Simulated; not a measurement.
**Geometry relaxation, with input and output: Ba7Ti8AlO24 (charge +1) (part 3 of 3)**

Ba7Ti8AlO24 (defect cell, 40 atoms in the cell, total charge +1); DFT, PBE, plane-wave PAW, default files, scalar-relativistic, no spin polarisation; cutoff 420 eV, 3×3×3 k-mesh, Fermi–Dirac smearing of 0.01 eV. The structure derives from an entry of the Crystallography Open Database. It belongs to a series of runs on one base structure; here: Al on a Ba site, charge +1, ions relaxed.

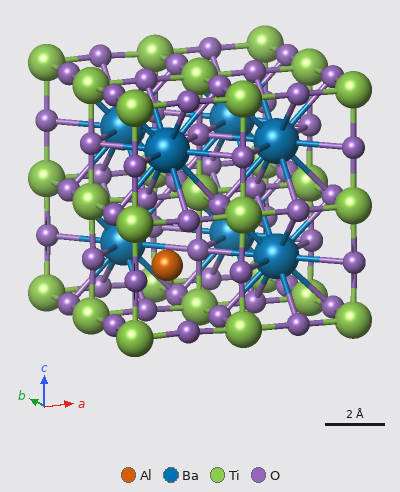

**Figure 1.** The geometry at step 3 of the log (ball-and-stick view of the cell of the calculation, seen slightly off an axis).

**Output, continued**
```
--- Relaxed structure (5 steps of the walk, 5 accepted, 0 SCFs on fresh bases) ---
  F+E_penalty+E_count = -75869.08705372 eV   max|allowed force component| = 9.066e-3 eV/Å
  atoms:
    - { symbol: Al, position: [0.25, 0.25, 0.25] }
    - { symbol: Ba, position: [0.25, 0.25, 0.75] }
    - { symbol: Ba, position: [0.25, 0.75, 0.25] }
    - { symbol: Ba, position: [0.25, 0.75, 0.75] }
    - { symbol: Ba, position: [0.75, 0.25, 0.25] }
    - { symbol: Ba, position: [0.75, 0.25, 0.75] }
    - { symbol: Ba, position: [0.75, 0.75, 0.25] }
    - { symbol: Ba, position: [0.75, 0.75, 0.75] }
    - { symbol: Ti, position: [0.0023028829997300145, 0.0023028829997300145, 0.0023028829997300145] }
    - { symbol: Ti, position: [0.002302882999730014, 0.0023028829997300145, 0.4976971170002699] }
    - { symbol: Ti, position: [0.002302882999730014, 0.4976971170002699, 0.002302882999730014] }
    - { symbol: Ti, position: [0.002302882999730014, 0.4976971170002699, 0.4976971170002699] }
    - { symbol: Ti, position: [0.4976971170002699, 0.002302882999730014, 0.002302882999730014] }
    - { symbol: Ti, position: [0.4976971170002699, 0.002302882999730014, 0.4976971170002699] }
    - { symbol: Ti, position: [0.4976971170002699, 0.4976971170002699, 0.002302882999730014] }
    - { symbol: Ti, position: [0.4976971170002699, 0.4976971170002699, 0.4976971170002699] }
    - { symbol: O, position: [0.25, 0.008989501025759848, 0.008989501025759844] }
    - { symbol: O, position: [0.25, 0.008989501025759846, 0.49101049897424015] }
    - { symbol: O, position: [0.25, 0.49101049897424015, 0.008989501025759844] }
    - { symbol: O, position: [0.25, 0.49101049897424015, 0.49101049897424015] }
    - { symbol: O, position: [0.75, 0.002670532121311578, 0.002670532121311579] }
    - { symbol: O, position: [0.75, 0.002670532121311578, 0.4973294678786884] }
    - { symbol: O, position: [0.75, 0.4973294678786884, 0.002670532121311579] }
    - { symbol: O, position: [0.75, 0.4973294678786884, 0.4973294678786884] }
    - { symbol: O, position: [0.008989501025759848, 0.25, 0.008989501025759844] }
    - { symbol: O, position: [0.008989501025759848, 0.25, 0.49101049897424015] }
    - { symbol: O, position: [0.002670532121311579, 0.75, 0.002670532121311579] }
    - { symbol: O, position: [0.0026705321213115786, 0.75, 0.4973294678786884] }
    - { symbol: O, position: [0.49101049897424015, 0.25, 0.008989501025759844] }
    - { symbol: O, position: [0.49101049897424015, 0.25, 0.49101049897424015] }
    - { symbol: O, position: [0.4973294678786884, 0.75, 0.002670532121311579] }
    - { symbol: O, position: [0.4973294678786884, 0.75, 0.4973294678786884] }
    - { symbol: O, position: [0.008989501025759848, 0.008989501025759848, 0.25] }
    - { symbol: O, position: [0.002670532121311579, 0.002670532121311578, 0.75] }
    - { symbol: O, position: [0.008989501025759848, 0.49101049897424015, 0.25] }
    - { symbol: O, position: [0.002670532121311579, 0.4973294678786884, 0.75] }
    - { symbol: O, position: [0.49101049897424015, 0.008989501025759848, 0.25] }
    - { symbol: O, position: [0.4973294678786884, 0.0026705321213115786, 0.75] }
    - { symbol: O, position: [0.49101049897424015, 0.49101049897424015, 0.25] }
    - { symbol: O, position: [0.4973294678786884, 0.4973294678786884, 0.75] }
--- Löwdin populations: 40 sites ---
  site symbol       q [e]
     0     Al      1.9610
     1     Ba      8.2187
     2     Ba      8.2187
     3     Ba      8.2193
     4     Ba      8.2187
     5     Ba      8.2193
     6     Ba      8.2193
     7     Ba      8.2211
     8     Ti     10.7425
     9     Ti     10.7425
    10     Ti     10.7425
    11     Ti     10.7425
    12     Ti     10.7425
    13     Ti     10.7425
    14     Ti     10.7425
    15     Ti     10.7425
    16      O      6.7877
    17      O      6.7877
    18      O      6.7877
    19      O      6.7877
    20      O      6.8794
    21      O      6.8794
    22      O      6.8794
    23      O      6.8794
    24      O      6.7877
    25      O      6.7877
    26      O      6.8794
    27      O      6.8794
    28      O      6.7877
    29      O      6.7877
    30      O      6.8794
    31      O      6.8794
    32      O      6.7877
    33      O      6.8794
    34      O      6.7877
    35      O      6.8794
    36      O      6.7877
    37      O      6.8794
    38      O      6.7877
    39      O      6.8794
  spilling = 0.008203 (of n_electrons = 312.000000)
```

**File populations.tsv**
```
# site	symbol	l	j	q
# orbitals = lowdin
# n_electrons = 312.000000
# spilling = 0.008203
0	Al	0_3S	-	0.847363
0	Al	1_3P	-	1.113596
1	Ba	0_5S	-	1.925429
1	Ba	0_6S	-	0.343994
1	Ba	1_5P	-	5.949227
2	Ba	0_5S	-	1.925429
2	Ba	0_6S	-	0.343994
2	Ba	1_5P	-	5.949227
3	Ba	0_5S	-	1.924943
3	Ba	0_6S	-	0.348869
3	Ba	1_5P	-	5.945448
4	Ba	0_5S	-	1.925429
4	Ba	0_6S	-	0.343994
4	Ba	1_5P	-	5.949227
5	Ba	0_5S	-	1.924943
5	Ba	0_6S	-	0.348869
5	Ba	1_5P	-	5.945448
6	Ba	0_5S	-	1.924943
6	Ba	0_6S	-	0.348869
6	Ba	1_5P	-	5.945448
7	Ba	0_5S	-	1.925838
7	Ba	0_6S	-	0.346814
7	Ba	1_5P	-	5.948426
8	Ti	0_3S	-	1.911005
8	Ti	0_4S	-	0.491863
8	Ti	1_3P	-	5.987964
8	Ti	2_3D	-	2.351671
9	Ti	0_3S	-	1.911005
9	Ti	0_4S	-	0.491863
9	Ti	1_3P	-	5.987964
9	Ti	2_3D	-	2.351671
10	Ti	0_3S	-	1.911005
10	Ti	0_4S	-	0.491863
10	Ti	1_3P	-	5.987964
10	Ti	2_3D	-	2.351671
11	Ti	0_3S	-	1.911005
11	Ti	0_4S	-	0.491863
11	Ti	1_3P	-	5.987964
11	Ti	2_3D	-	2.351671
12	Ti	0_3S	-	1.911005
12	Ti	0_4S	-	0.491863
12	Ti	1_3P	-	5.987964
12	Ti	2_3D	-	2.351671
13	Ti	0_3S	-	1.911005
13	Ti	0_4S	-	0.491863
13	Ti	1_3P	-	5.987964
13	Ti	2_3D	-	2.351671
14	Ti	0_3S	-	1.911005
14	Ti	0_4S	-	0.491863
14	Ti	1_3P	-	5.987964
14	Ti	2_3D	-	2.351671
15	Ti	0_3S	-	1.911005
15	Ti	0_4S	-	0.491863
15	Ti	1_3P	-	5.987964
15	Ti	2_3D	-	2.351671
16	O	0_2S	-	1.793795
16	O	1_2P	-	4.993881
17	O	0_2S	-	1.793795
17	O	1_2P	-	4.993881
18	O	0_2S	-	1.793795
18	O	1_2P	-	4.993881
19	O	0_2S	-	1.793795
19	O	1_2P	-	4.993881
20	O	0_2S	-	1.802908
20	O	1_2P	-	5.076501
21	O	0_2S	-	1.802908
21	O	1_2P	-	5.076501
22	O	0_2S	-	1.802908
22	O	1_2P	-	5.076501
23	O	0_2S	-	1.802908
23	O	1_2P	-	5.076501
24	O	0_2S	-	1.793795
24	O	1_2P	-	4.993881
25	O	0_2S	-	1.793795
25	O	1_2P	-	4.993881
26	O	0_2S	-	1.802908
26	O	1_2P	-	5.076501
27	O	0_2S	-	1.802908
27	O	1_2P	-	5.076501
28	O	0_2S	-	1.793795
28	O	1_2P	-	4.993881
29	O	0_2S	-	1.793795
29	O	1_2P	-	4.993881
30	O	0_2S	-	1.802908
30	O	1_2P	-	5.076501
31	O	0_2S	-	1.802908
31	O	1_2P	-	5.076501
32	O	0_2S	-	1.793795
32	O	1_2P	-	4.993881
33	O	0_2S	-	1.802908
33	O	1_2P	-	5.076501
34	O	0_2S	-	1.793795
34	O	1_2P	-	4.993881
35	O	0_2S	-	1.802908
35	O	1_2P	-	5.076501
36	O	0_2S	-	1.793795
36	O	1_2P	-	4.993881
37	O	0_2S	-	1.802908
37	O	1_2P	-	5.076501
38	O	0_2S	-	1.793795
38	O	1_2P	-	4.993881
39	O	0_2S	-	1.802908
39	O	1_2P	-	5.076501
```

**Trajectory as extended XYZ (Å, eV, eV/Å), 5 frames, from step=1 to step=5**
```
40
Lattice="8.0120 0.0000 0.0000 0.0000 8.0120 0.0000 0.0000 0.0000 8.0120" Properties=species:S:1:pos:R:3:forces:R:3 step=1 energy=-75868.68910
Al    2.0030    2.0030    2.0030    0.0000   0.0000   0.0000
Ba    2.0030    2.0030    6.0090    0.0000   0.0000   0.0000
Ba    2.0030    6.0090    2.0030    0.0000   0.0000   0.0000
Ba    2.0030    6.0090    6.0090    0.0000   0.0000   0.0000
Ba    6.0090    2.0030    2.0030    0.0000   0.0000   0.0000
Ba    6.0090    2.0030    6.0090    0.0000   0.0000   0.0000
Ba    6.0090    6.0090    2.0030    0.0000   0.0000   0.0000
Ba    6.0090    6.0090    6.0090    0.0000   0.0000   0.0000
Ti    0.0000    0.0000    0.0000   -0.0428  -0.0428  -0.0428
Ti    0.0000    0.0000    4.0060   -0.0428  -0.0428   0.0428
Ti    0.0000    4.0060    0.0000   -0.0428   0.0428  -0.0428
Ti    0.0000    4.0060    4.0060   -0.0428   0.0428   0.0428
Ti    4.0060    0.0000    0.0000    0.0428  -0.0428  -0.0428
Ti    4.0060    0.0000    4.0060    0.0428  -0.0428   0.0428
Ti    4.0060    4.0060    0.0000    0.0428   0.0428  -0.0428
Ti    4.0060    4.0060    4.0060    0.0428   0.0428   0.0428
O     2.0030    0.0000    0.0000    0.0000   0.4482   0.4482
O     2.0030    0.0000    4.0060    0.0000   0.4482  -0.4482
O     2.0030    4.0060    0.0000    0.0000  -0.4482   0.4482
O     2.0030    4.0060    4.0060    0.0000  -0.4482  -0.4482
O     6.0090    0.0000    0.0000    0.0000   0.0324   0.0324
O     6.0090    0.0000    4.0060    0.0000   0.0324  -0.0324
O     6.0090    4.0060    0.0000    0.0000  -0.0324   0.0324
O     6.0090    4.0060    4.0060    0.0000  -0.0324  -0.0324
O     0.0000    2.0030    0.0000    0.4482   0.0000   0.4482
O     0.0000    2.0030    4.0060    0.4482   0.0000  -0.4482
O     0.0000    6.0090    0.0000    0.0324   0.0000   0.0324
O     0.0000    6.0090    4.0060    0.0324   0.0000  -0.0324
O     4.0060    2.0030    0.0000   -0.4482   0.0000   0.4482
O     4.0060    2.0030    4.0060   -0.4482   0.0000  -0.4482
O     4.0060    6.0090    0.0000   -0.0324   0.0000   0.0324
O     4.0060    6.0090    4.0060   -0.0324   0.0000  -0.0324
O     0.0000    0.0000    2.0030    0.4482   0.4482   0.0000
O     0.0000    0.0000    6.0090    0.0324   0.0324   0.0000
O     0.0000    4.0060    2.0030    0.4482  -0.4482   0.0000
O     0.0000    4.0060    6.0090    0.0324  -0.0324   0.0000
O     4.0060    0.0000    2.0030   -0.4482   0.4482   0.0000
O     4.0060    0.0000    6.0090   -0.0324   0.0324   0.0000
O     4.0060    4.0060    2.0030   -0.4482  -0.4482   0.0000
O     4.0060    4.0060    6.0090   -0.0324  -0.0324   0.0000
40
Lattice="8.0120 0.0000 0.0000 0.0000 8.0120 0.0000 0.0000 0.0000 8.0120" Properties=species:S:1:pos:R:3:forces:R:3 step=2 energy=-75869.03715
Al    2.0030    2.0030    2.0030    0.0000   0.0000   0.0000
Ba    2.0030    2.0030    6.0090    0.0000   0.0000   0.0000
Ba    2.0030    6.0090    2.0030    0.0000   0.0000   0.0000
Ba    2.0030    6.0090    6.0090    0.0000   0.0000   0.0000
Ba    6.0090    2.0030    2.0030    0.0000   0.0000   0.0000
Ba    6.0090    2.0030    6.0090    0.0000   0.0000   0.0000
Ba    6.0090    6.0090    2.0030    0.0000   0.0000   0.0000
Ba    6.0090    6.0090    6.0090    0.0000   0.0000   0.0000
Ti    0.0081    0.0081    0.0081    0.2745   0.2745   0.2745
Ti    0.0081    0.0081    3.9979    0.2745   0.2745  -0.2745
Ti    0.0081    3.9979    0.0081    0.2745  -0.2745   0.2745
Ti    0.0081    3.9979    3.9979    0.2745  -0.2745  -0.2745
Ti    3.9979    0.0081    0.0081   -0.2745   0.2745   0.2745
Ti    3.9979    0.0081    3.9979   -0.2745   0.2745  -0.2745
Ti    3.9979    3.9979    0.0081   -0.2745  -0.2745   0.2745
Ti    3.9979    3.9979    3.9979   -0.2745  -0.2745  -0.2745
O     2.0030    0.0800    0.0800    0.0000  -0.1284  -0.1284
O     2.0030    0.0800    3.9260    0.0000  -0.1284   0.1284
O     2.0030    3.9260    0.0800    0.0000   0.1284  -0.1284
O     2.0030    3.9260    3.9260    0.0000   0.1284   0.1284
O     6.0090    0.0136    0.0136    0.0000   0.0369   0.0369
O     6.0090    0.0136    3.9924    0.0000   0.0369  -0.0369
O     6.0090    3.9924    0.0136    0.0000  -0.0369   0.0369
O     6.0090    3.9924    3.9924    0.0000  -0.0369  -0.0369
O     0.0800    2.0030    0.0800   -0.1284   0.0000  -0.1284
O     0.0800    2.0030    3.9260   -0.1284   0.0000   0.1284
O     0.0136    6.0090    0.0136    0.0369   0.0000   0.0369
O     0.0136    6.0090    3.9924    0.0369   0.0000  -0.0369
O     3.9260    2.0030    0.0800    0.1284   0.0000  -0.1284
O     3.9260    2.0030    3.9260    0.1284   0.0000   0.1284
O     3.9924    6.0090    0.0136   -0.0369   0.0000   0.0369
O     3.9924    6.0090    3.9924   -0.0369   0.0000  -0.0369
O     0.0800    0.0800    2.0030   -0.1284  -0.1284   0.0000
O     0.0136    0.0136    6.0090    0.0369   0.0369   0.0000
O     0.0800    3.9260    2.0030   -0.1284   0.1284   0.0000
O     0.0136    3.9924    6.0090    0.0369  -0.0369   0.0000
O     3.9260    0.0800    2.0030    0.1284  -0.1284   0.0000
O     3.9924    0.0136    6.0090   -0.0369   0.0369   0.0000
O     3.9260    3.9260    2.0030    0.1284   0.1284   0.0000
O     3.9924    3.9924    6.0090   -0.0369  -0.0369   0.0000
40
Lattice="8.0120 0.0000 0.0000 0.0000 8.0120 0.0000 0.0000 0.0000 8.0120" Properties=species:S:1:pos:R:3:forces:R:3 step=3 energy=-75869.07932
Al    2.0030    2.0030    2.0030    0.0000   0.0000   0.0000
Ba    2.0030    2.0030    6.0090    0.0000   0.0000   0.0000
Ba    2.0030    6.0090    2.0030    0.0000   0.0000   0.0000
Ba    2.0030    6.0090    6.0090    0.0000   0.0000   0.0000
Ba    6.0090    2.0030    2.0030    0.0000   0.0000   0.0000
Ba    6.0090    2.0030    6.0090    0.0000   0.0000   0.0000
Ba    6.0090    6.0090    2.0030    0.0000   0.0000   0.0000
Ba    6.0090    6.0090    6.0090    0.0000   0.0000   0.0000
Ti    0.0135    0.0135    0.0135    0.1292   0.1292   0.1292
Ti    0.0135    0.0135    3.9925    0.1292   0.1292  -0.1292
Ti    0.0135    3.9925    0.0135    0.1292  -0.1292   0.1292
Ti    0.0135    3.9925    3.9925    0.1292  -0.1292  -0.1292
Ti    3.9925    0.0135    0.0135   -0.1292   0.1292   0.1292
Ti    3.9925    0.0135    3.9925   -0.1292   0.1292  -0.1292
Ti    3.9925    3.9925    0.0135   -0.1292  -0.1292   0.1292
Ti    3.9925    3.9925    3.9925   -0.1292  -0.1292  -0.1292
O     2.0030    0.0706    0.0706    0.0000  -0.0094  -0.0094
O     2.0030    0.0706    3.9354    0.0000  -0.0094   0.0094
O     2.0030    3.9354    0.0706    0.0000   0.0094  -0.0094
O     2.0030    3.9354    3.9354    0.0000   0.0094   0.0094
O     6.0090    0.0219    0.0219    0.0000  -0.0313  -0.0313
O     6.0090    0.0219    3.9841    0.0000  -0.0313   0.0313
O     6.0090    3.9841    0.0219    0.0000   0.0313  -0.0313
O     6.0090    3.9841    3.9841    0.0000   0.0313   0.0313
O     0.0706    2.0030    0.0706   -0.0094   0.0000  -0.0094
O     0.0706    2.0030    3.9354   -0.0094   0.0000   0.0094
O     0.0219    6.0090    0.0219   -0.0313   0.0000  -0.0313
O     0.0219    6.0090    3.9841   -0.0313   0.0000   0.0313
O     3.9354    2.0030    0.0706    0.0094   0.0000  -0.0094
O     3.9354    2.0030    3.9354    0.0094   0.0000   0.0094
O     3.9841    6.0090    0.0219    0.0313   0.0000  -0.0313
O     3.9841    6.0090    3.9841    0.0313   0.0000   0.0313
O     0.0706    0.0706    2.0030   -0.0094  -0.0094   0.0000
O     0.0219    0.0219    6.0090   -0.0313  -0.0313   0.0000
O     0.0706    3.9354    2.0030   -0.0094   0.0094   0.0000
O     0.0219    3.9841    6.0090   -0.0313   0.0313   0.0000
O     3.9354    0.0706    2.0030    0.0094  -0.0094   0.0000
O     3.9841    0.0219    6.0090    0.0313  -0.0313   0.0000
O     3.9354    3.9354    2.0030    0.0094   0.0094   0.0000
O     3.9841    3.9841    6.0090    0.0313   0.0313   0.0000
40
Lattice="8.0120 0.0000 0.0000 0.0000 8.0120 0.0000 0.0000 0.0000 8.0120" Properties=species:S:1:pos:R:3:forces:R:3 step=4 energy=-75869.08705
Al    2.0030    2.0030    2.0030    0.0000   0.0000   0.0000
Ba    2.0030    2.0030    6.0090    0.0000   0.0000   0.0000
Ba    2.0030    6.0090    2.0030    0.0000   0.0000   0.0000
Ba    2.0030    6.0090    6.0090    0.0000   0.0000   0.0000
Ba    6.0090    2.0030    2.0030    0.0000   0.0000   0.0000
Ba    6.0090    2.0030    6.0090    0.0000   0.0000   0.0000
Ba    6.0090    6.0090    2.0030    0.0000   0.0000   0.0000
Ba    6.0090    6.0090    6.0090    0.0000   0.0000   0.0000
Ti    0.0185    0.0185    0.0185   -0.0011  -0.0011  -0.0011
Ti    0.0185    0.0185    3.9875   -0.0011  -0.0011   0.0011
Ti    0.0185    3.9875    0.0185   -0.0011   0.0011  -0.0011
Ti    0.0185    3.9875    3.9875   -0.0011   0.0011   0.0011
Ti    3.9875    0.0185    0.0185    0.0011  -0.0011  -0.0011
Ti    3.9875    0.0185    3.9875    0.0011  -0.0011   0.0011
Ti    3.9875    3.9875    0.0185    0.0011   0.0011  -0.0011
Ti    3.9875    3.9875    3.9875    0.0011   0.0011   0.0011
O     2.0030    0.0720    0.0720    0.0000   0.0071   0.0071
O     2.0030    0.0720    3.9340    0.0000   0.0071  -0.0071
O     2.0030    3.9340    0.0720    0.0000  -0.0071   0.0071
O     2.0030    3.9340    3.9340    0.0000  -0.0071  -0.0071
O     6.0090    0.0214    0.0214    0.0000   0.0091   0.0091
O     6.0090    0.0214    3.9846    0.0000   0.0091  -0.0091
O     6.0090    3.9846    0.0214    0.0000  -0.0091   0.0091
O     6.0090    3.9846    3.9846    0.0000  -0.0091  -0.0091
O     0.0720    2.0030    0.0720    0.0071   0.0000   0.0071
O     0.0720    2.0030    3.9340    0.0071   0.0000  -0.0071
O     0.0214    6.0090    0.0214    0.0091   0.0000   0.0091
O     0.0214    6.0090    3.9846    0.0091   0.0000  -0.0091
O     3.9340    2.0030    0.0720   -0.0071   0.0000   0.0071
O     3.9340    2.0030    3.9340   -0.0071   0.0000  -0.0071
O     3.9846    6.0090    0.0214   -0.0091   0.0000   0.0091
O     3.9846    6.0090    3.9846   -0.0091   0.0000  -0.0091
O     0.0720    0.0720    2.0030    0.0071   0.0071   0.0000
O     0.0214    0.0214    6.0090    0.0091   0.0091   0.0000
O     0.0720    3.9340    2.0030    0.0071  -0.0071   0.0000
O     0.0214    3.9846    6.0090    0.0091  -0.0091   0.0000
O     3.9340    0.0720    2.0030   -0.0071   0.0071   0.0000
O     3.9846    0.0214    6.0090   -0.0091   0.0091   0.0000
O     3.9340    3.9340    2.0030   -0.0071  -0.0071   0.0000
O     3.9846    3.9846    6.0090   -0.0091  -0.0091   0.0000
40
Lattice="8.0120 0.0000 0.0000 0.0000 8.0120 0.0000 0.0000 0.0000 8.0120" Properties=species:S:1:pos:R:3:forces:R:3 step=5 energy=-75869.08705
Al    2.0030    2.0030    2.0030    0.0000   0.0000   0.0000
Ba    2.0030    2.0030    6.0090    0.0000   0.0000   0.0000
Ba    2.0030    6.0090    2.0030    0.0000   0.0000   0.0000
Ba    2.0030    6.0090    6.0090    0.0000   0.0000   0.0000
Ba    6.0090    2.0030    2.0030    0.0000   0.0000   0.0000
Ba    6.0090    2.0030    6.0090    0.0000   0.0000   0.0000
Ba    6.0090    6.0090    2.0030    0.0000   0.0000   0.0000
Ba    6.0090    6.0090    6.0090    0.0000   0.0000   0.0000
Ti    0.0185    0.0185    0.0185   -0.0011  -0.0011  -0.0011
Ti    0.0185    0.0185    3.9875   -0.0011  -0.0011   0.0011
Ti    0.0185    3.9875    0.0185   -0.0011   0.0011  -0.0011
Ti    0.0185    3.9875    3.9875   -0.0011   0.0011   0.0011
Ti    3.9875    0.0185    0.0185    0.0011  -0.0011  -0.0011
Ti    3.9875    0.0185    3.9875    0.0011  -0.0011   0.0011
Ti    3.9875    3.9875    0.0185    0.0011   0.0011  -0.0011
Ti    3.9875    3.9875    3.9875    0.0011   0.0011   0.0011
O     2.0030    0.0720    0.0720    0.0000   0.0071   0.0071
O     2.0030    0.0720    3.9340    0.0000   0.0071  -0.0071
O     2.0030    3.9340    0.0720    0.0000  -0.0071   0.0071
O     2.0030    3.9340    3.9340    0.0000  -0.0071  -0.0071
O     6.0090    0.0214    0.0214    0.0000   0.0091   0.0091
O     6.0090    0.0214    3.9846    0.0000   0.0091  -0.0091
O     6.0090    3.9846    0.0214    0.0000  -0.0091   0.0091
O     6.0090    3.9846    3.9846    0.0000  -0.0091  -0.0091
O     0.0720    2.0030    0.0720    0.0071   0.0000   0.0071
O     0.0720    2.0030    3.9340    0.0071   0.0000  -0.0071
O     0.0214    6.0090    0.0214    0.0091   0.0000   0.0091
O     0.0214    6.0090    3.9846    0.0091   0.0000  -0.0091
O     3.9340    2.0030    0.0720   -0.0071   0.0000   0.0071
O     3.9340    2.0030    3.9340   -0.0071   0.0000  -0.0071
O     3.9846    6.0090    0.0214   -0.0091   0.0000   0.0091
O     3.9846    6.0090    3.9846   -0.0091   0.0000  -0.0091
O     0.0720    0.0720    2.0030    0.0071   0.0071   0.0000
O     0.0214    0.0214    6.0090    0.0091   0.0091   0.0000
O     0.0720    3.9340    2.0030    0.0071  -0.0071   0.0000
O     0.0214    3.9846    6.0090    0.0091  -0.0091   0.0000
O     3.9340    0.0720    2.0030   -0.0071   0.0071   0.0000
O     3.9846    0.0214    6.0090   -0.0091   0.0091   0.0000
O     3.9340    3.9340    2.0030   -0.0071  -0.0071   0.0000
O     3.9846    3.9846    6.0090   -0.0091  -0.0091   0.0000
```

The run behind this (40 atoms in its input) took 2.2 min of wall time on one thread of Arm Neoverse V2, with a peak memory of 1.1 GiB. The command was `dft run input.yaml --threads 1 --pin off --max-ram 3072MiB --backend cpu --events-out ev --progress --plain --runs-dir out`. The host was shared with other jobs. The program was a development build.
